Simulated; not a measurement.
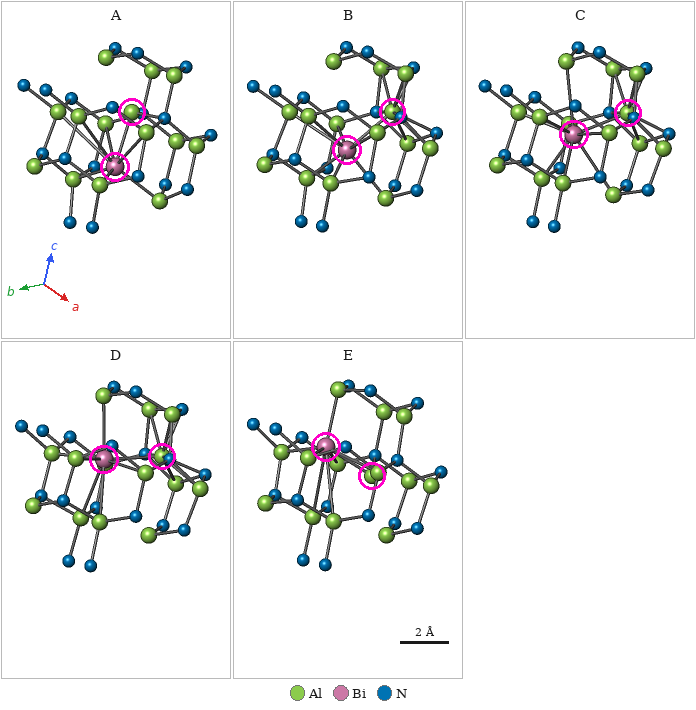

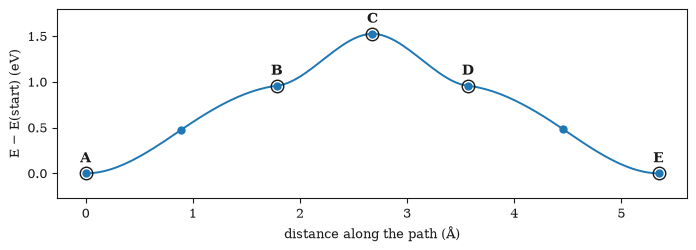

A nudged-elastic-band calculation for a defect cell of composition Al$_{16}$BiN$_{14}$ (31 atoms in the cell). Images are numbered from 0 (start) to 6 (end). Frames A to E are images 0, 2, 3, 4, 6. A ball-and-stick model of the atoms within 4.4 Å of the middle of the path, seen from a free direction. The atoms that move most are ringed. Bonds to atoms that aren't drawn are left out.

Theory: DFT PBE, scalar-relativistic, plane waves, PAW. Set-up: plane-wave cutoff 420 eV; k-point mesh 2 × 2 × 2; Gaussian smearing 0.02 eV; 5 movable images; climbing image.

> What happens along the path, and what is the barrier?

The two ends have the same energy, and the highest point, image 3, lies 1.53 eV above the start. The Bi atom travels furthest, 2.73 Å from end to end, along [−1 0 1], on a path that bends up to 0.25 Å away from the straight line. At the highest image its nearest neighbour (Al) is 2.54 Å away, against 2.41 Å at the start, and the surrounding atoms stand up to 1.30 Å off the mean of their end positions. The band converged in 13 iterations, with a climbing image at the top.

Limits of the set-up: the cell has an odd number of electrons but was run without spin polarisation; the k-point mesh is coarse for a cell with partly filled bands; the periodic images lie only 7.6 Å apart, so the values are limited by the cell's size.

A run of the PBE path search behind this (31 atoms in its input) needed 5.7 min of wall time on 4 threads of Arm Neoverse V2, with a peak memory of 1.8 GiB. Launch command: `dft run input.yaml --threads 4 --pin off --max-ram 8192MiB --backend cpu --events-out ev --progress --plain --runs-dir out`. The host was shared, so the time is rough. The program was a development build.
